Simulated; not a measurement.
```cif
data_structure
_symmetry_space_group_name_H-M 'P 1'
_symmetry_Int_Tables_number 1
_cell_length_a 3.1901
_cell_length_b 4.5146
_cell_length_c 26.8871
_cell_angle_alpha 90.000
_cell_angle_beta 90.000
_cell_angle_gamma 110.690
_cell_volume 362.25
loop_
_atom_site_label
_atom_site_type_symbol
_atom_site_fract_x
_atom_site_fract_y
_atom_site_fract_z
_atom_site_occupancy
Si1 Si 0.42990 0.85980 0.31614 1
Mo1 Mo 0.14263 0.28525 0.35295 1
Si2 Si 0.85536 0.71071 0.38976 1
Si3 Si 0.57253 0.14505 0.42600 1
Mo2 Mo 0.28378 0.56768 0.46249 1
Si4 Si 0.99777 0.99596 0.49969 1
Si5 Si 0.71040 0.42097 0.53683 1
Mo3 Mo 0.42252 0.84546 0.57052 1
Si6 Si 0.14067 0.28081 0.60847 1
Ge1 Ge 0.88840 0.77666 0.65762 1
```

Relaxed with some atoms or directions held in place (force components of up to 0.9 eV/Å remain); computed without spin polarisation.

Method: DFT PBEsol, scalar-relativistic, plane waves, PAW.

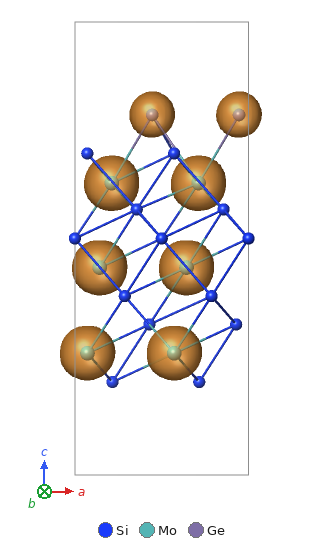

Si$_{6}$GeMo$_{3}$ (slab). Isosurface of the valence electron density at 0.8 e/Å³ (orange), seen along the b axis. Sticks mark near contacts.

The density is the valence pseudo-density of a PAW calculation; it isn't the true density close to the nuclei.

> Which contacts does the surface bridge?

At this value the density breaks into separate islands; it holds about 50 % of the electrons treated as valence (semicore included). It bridges none of the near contacts. It is pinched off along the sampled Si–Ge (2.51 Å), Si–Mo (2.56 Å), Si–Si (2.57 Å) and Ge–Mo (2.85 Å) contacts. On the grid the lowest density along these lines, outside the cores, is 0.39 e/Å³ (Si–Ge, 2.51 Å), 0.42 e/Å³ (Si–Mo, 2.56 Å), 0.36 e/Å³ (Si–Si, 2.57 Å) and 0.27 e/Å³ (Ge–Mo, 2.85 Å).

> Does the calculation give a band gap?

It is gapless in this calculation (a metal or semimetal).

Time and hardware: the PBEsol relaxation behind this (10 atoms in its input) needed 6.5 min of wall time on 2 threads of Arm Neoverse V1, with a peak memory of 0.88 GiB. Command: `dft run input.yaml --threads 2 --pin off --max-ram 5120MiB --backend cpu --events-out ev --progress --plain --runs-dir out`. The host was shared, so the time is rough. The program was a development build.
